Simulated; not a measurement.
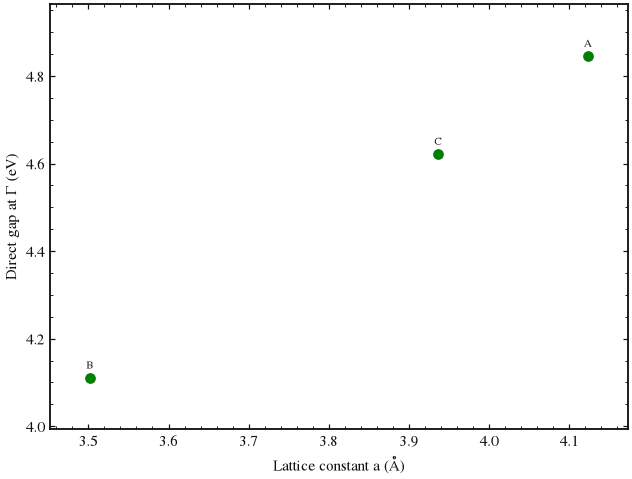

Direct gap at Γ, for three CsCl-type crystals against the lattice constant, each in its database cell. All by LAPW with LDA, without spin-orbit coupling, no moments; potentials: all-electron LAPW.

Q: Which letter is which compound? They are RbCl, CsCl and NaCl.

A: A is CsCl; B is NaCl; C is RbCl.

Q: How does the value at Γ change from Na to Cs?

A: NaCl 4.11, RbCl 4.62 and CsCl 4.85 eV: it rises at each step to the heavier element.

| compound | a (Å) | k mesh | Γ (eV) | smallest gap found (eV) |
| --- | --- | --- | --- | --- |
| NaCl | 3.502 | 8×8×8 | 4.11 | 3.60 |
| RbCl | 3.936 | 6×6×6 | 4.62 | 4.53 |
| CsCl | 4.123 | 6×6×6 | 4.85 | 4.85 |

LDA, GGA and most meta-GGA functionals understate gaps. The usual form of NaCl is rocksalt. The usual form of RbCl is rocksalt. CsCl: spin-orbit coupling is left out, which matters for Cs. The cells are as the databases list them, so they lie at different pressures for this functional. In NaCl and RbCl the smallest gap is indirect or lies off these points.

Cost: 3 timed runs behind this (inputs of 2 atoms) took 4 to 6.3 s of wall time each, on one thread of Arm Neoverse V1 or Arm Neoverse V2 (where recorded). For example: LDA band structure, 4 s. Some hosts were shared, so the times are rough. The program was a development build.
